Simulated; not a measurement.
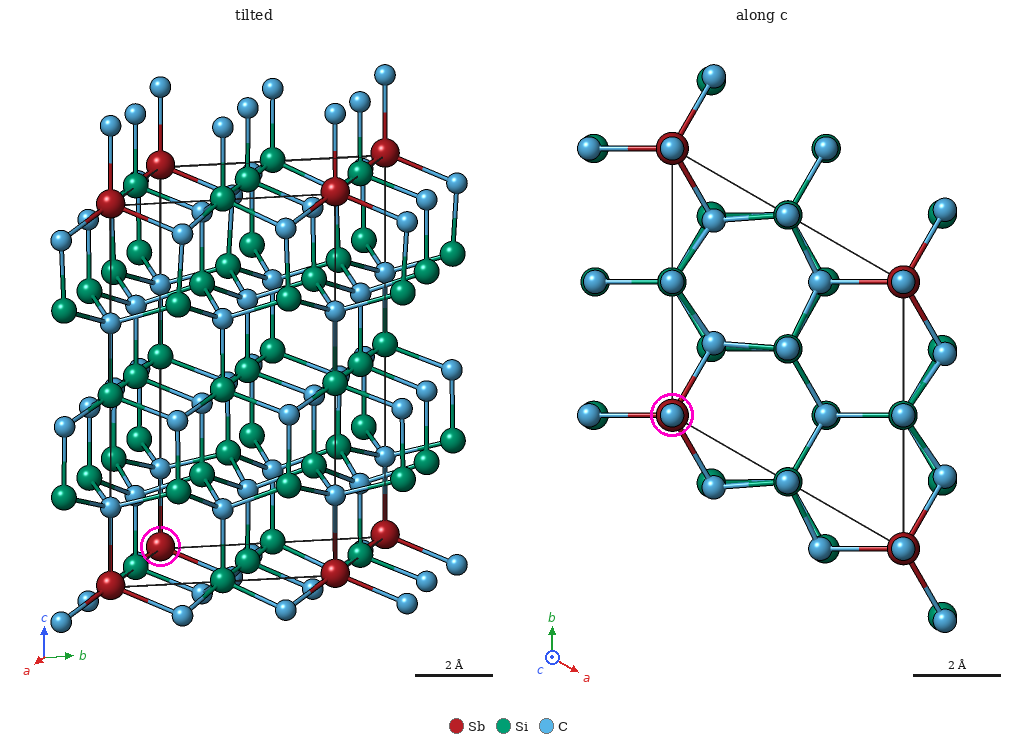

A ball-and-stick rendering, viewed slightly off an axis and along the c axis. The parallelepiped is the simulation cell. Every bond is drawn to its end, so some atoms lie outside the box.

The box has a = 6.152 Å, b = 6.152 Å, c = 10.096 Å, α = 90.00°, β = 90.00°, γ = 120.00°.

The composition is Si15SbC16.

What lies around Si?

Each Si has four C in a distorted tetrahedral arrangement at about 1.9 Å.

What is the environment of the ringed atom?

It is the only antimony atom in the cell, bonded to four C in a tetrahedral arrangement at about 2.1 Å.

In how many dimensions do the bonds extend?

The bonds build a three-dimensional framework.

Its origin is a structure as deposited in the Crystallography Open Database, repeated into a supercell with a point defect put in. The atoms were relaxed in a fixed cell with DFT, PBE, plane-wave PAW, scalar-relativistic.

At this level of theory the run's own cell isn't at rest (compressed, at 10 GPa), so its distances can differ from those at equilibrium, the more so the softer the solid.

A run of the calculation behind this (32 atoms in its input) needed 2.6 min of wall time on 4 threads of Arm Neoverse V2, with a peak memory of 1.9 GiB. Command: `dft run input.yaml --threads 4 --pin off --max-ram 8192MiB --backend cpu --events-out ev --progress --plain --runs-dir out`. The host was shared with other jobs. The program was a development build.
